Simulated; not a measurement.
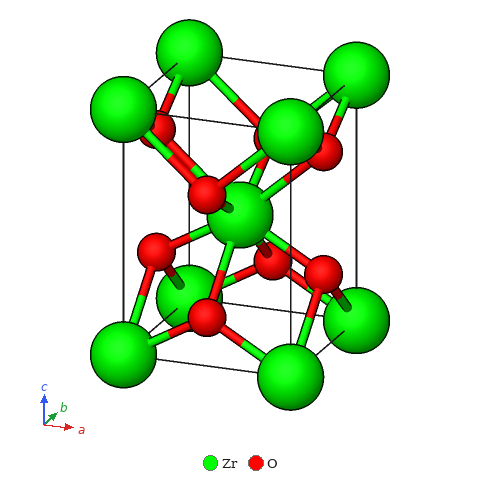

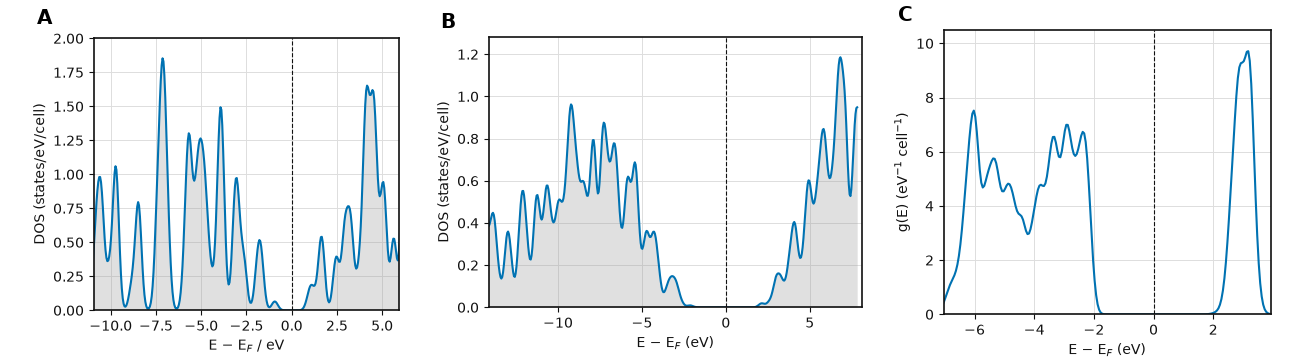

The first picture shows a structure, the second three computed total densities of states of different materials (energies from the Fermi level, put mid-gap where there is a gap; curves built from the levels of the k mesh are broadened by Gaussians of 0.3 to 0.4 eV). The structure was calculated with DFT, PBE, plane waves, PAW, no spin polarisation.

> Which plot belongs to the structure shown?

C. The structure is ZrO$_{2}$, space group P4_2/nmc (No. 137), 6 atoms in the cell, and the calculation gives a gap of 4.1 eV. The others: A is BP, space group F-43m, 2 atoms in the cell, zincblende type, hydrostatic strain −3.0% (HSE06, gap 1.9 eV); B is C, space group I4_1/amd, 2 atoms in the cell, diamond type, epitaxial (xy) strain +3.0% (HSE06, gap 4.2 eV).

Timing: 3 timed runs behind this (inputs of 2 to 6 atoms) needed 2.6 to 92 s of wall time each, on 2 threads of AMD EPYC 7R13 (Zen 3), plus one NVIDIA H100 GPU for 2 of the runs. The hosts were shared, and the program was a development build.
